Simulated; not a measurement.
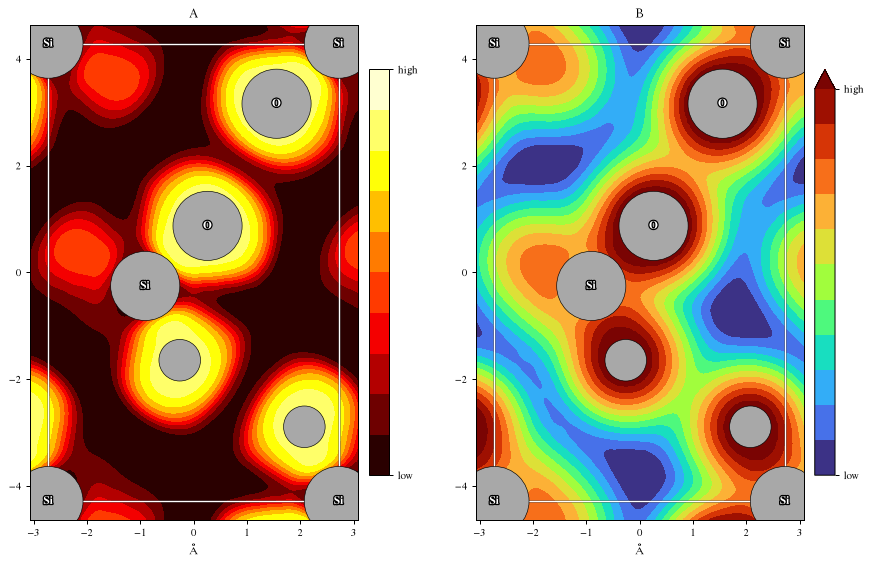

SiO2: 2 fields on the (110) plane of the conventional cell, with unlabelled colour scales. Grey discs cover the atomic cores.

Space group P3₁21.

Theory: DFT PBEsol, scalar-relativistic, plane waves, PAW.

Which field does each panel show? The fields are: electron localisation function and valence pseudo-density.

Panel A: electron localisation function. Panel B: valence pseudo-density. From the grid: Si–O (1.62 Å): ρ at the midpoint is about 1.2 e/Å³; the ELF peaks at about 0.85 between the atoms, as expected for a shared but strongly polarised pair.

Time and hardware: a run of the PBEsol cell relaxation behind this (9 atoms in its input) needed 23 s (wall time) on 4 threads of Arm Neoverse V1, with a peak memory of 0.42 GiB. The host was shared, and the program was a development build.
